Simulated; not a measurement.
The coordinates of a crystal:

```xyz
8
Lattice="5.4927 0.0000 0.0000 0.0000 5.4927 0.0000 0.0000 0.0000 5.4927" Properties=species:S:1:pos:R:3 pbc="T T T"
Zn    0.0000    0.0000    0.0000
Se    1.3732    1.3732    4.1195
Zn    0.0000    2.7464    2.7464
Se    1.3732    4.1195    1.3732
Zn    2.7464    0.0000    2.7464
Se    4.1195    1.3732    1.3732
Zn    2.7464    2.7464    0.0000
Se    4.1195    4.1195    4.1195
```

Q: Say what kind of structure these coordinates give.

A: Its composition is ZnSe. It belongs to space group F-43m (No. 216) and has a face-centred cubic lattice. Type of structure: zinc blende (sphalerite type). With Z = 4, the cell contains 4 Zn, 4 Se. The Zn atoms are each bonded to four Se in a tetrahedral arrangement at 2.38 Å. The Se atoms are each bonded to four Zn in a tetrahedral arrangement at 2.38 Å. The bonds build a three-dimensional framework.

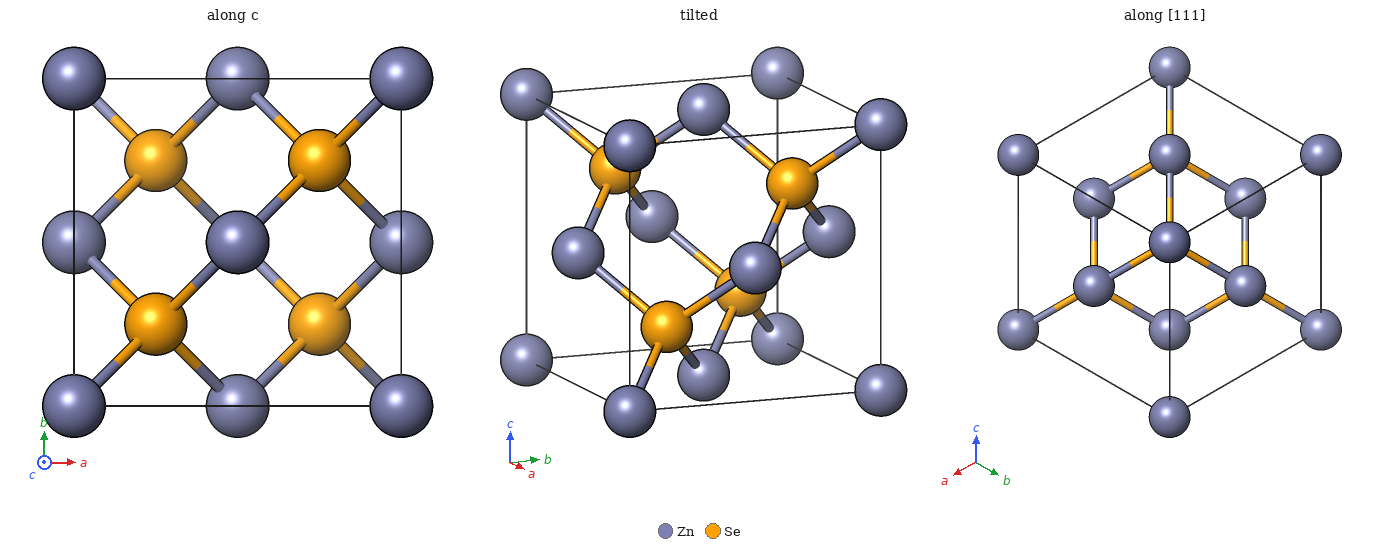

View along the c axis, slightly off an axis and along [111], drawn as a ball-and-stick model. The conventional unit cell is outlined; an atom on or near a face, edge or corner is repeated at each equivalent position. Colours: zinc blue, selenium orange.

The structure was taken from a structure based on an entry of the Crystallography Open Database. The cell was then strained or its atoms displaced on purpose. The program was used for an electronic-structure calculation on it.

At this level of theory the cell isn't at rest (compressed, at 10 GPa), so its distances can differ from those at equilibrium, the more so the softer the solid.

A run of the PBE single point behind this (2 atoms in its input) took 2.8 s of wall time on one thread of Arm Neoverse V1, with a peak memory of 0.31 GiB. Launch command: `dft run input.yaml --threads 1 --pin off --max-ram 2560MiB --backend cpu --events-out ev --progress --plain --runs-dir out`. The host was shared, so the time is rough. The program was a development build.
